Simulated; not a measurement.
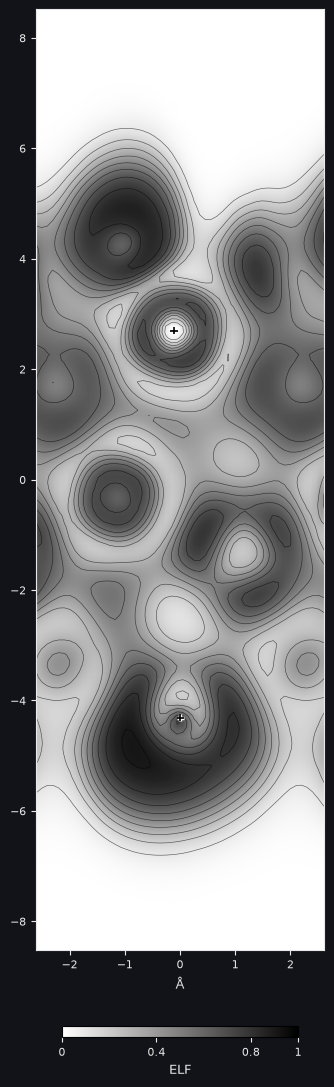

The electron localisation function on a plane through atoms (crosses mark nuclei in the plane).

The calculation used DFT PBEsol, scalar-relativistic, plane waves, PAW.

Candidates:
A. IrO2 (slab), a = 3.15 Å, b = 4.47 Å, c = 27.89 Å, α = 90.00°, β = 90.00°, γ = 90.00°. Computed without spin polarisation.
B. Si6W3N (slab), a = 3.20 Å, b = 4.52 Å, c = 26.91 Å, α = 90.00°, β = 90.00°, γ = 110.76°. Relaxed with some atoms or directions held in place (force components of up to 1.1 eV/Å remain); computed without spin polarisation.

### Which candidate gave the map?

Candidate B: Si6W3N on the (11̄0) plane of the calculation cell, a cut from vacuum to vacuum, which holds Si and W.

Timing: of two timed runs behind this (PBEsol relaxation; inputs of 10 to 18 atoms), the shorter needed 11 min of wall time and the longer 13 min, on 2 threads of Arm Neoverse V1. The hosts were shared with other jobs. The program was a development build.
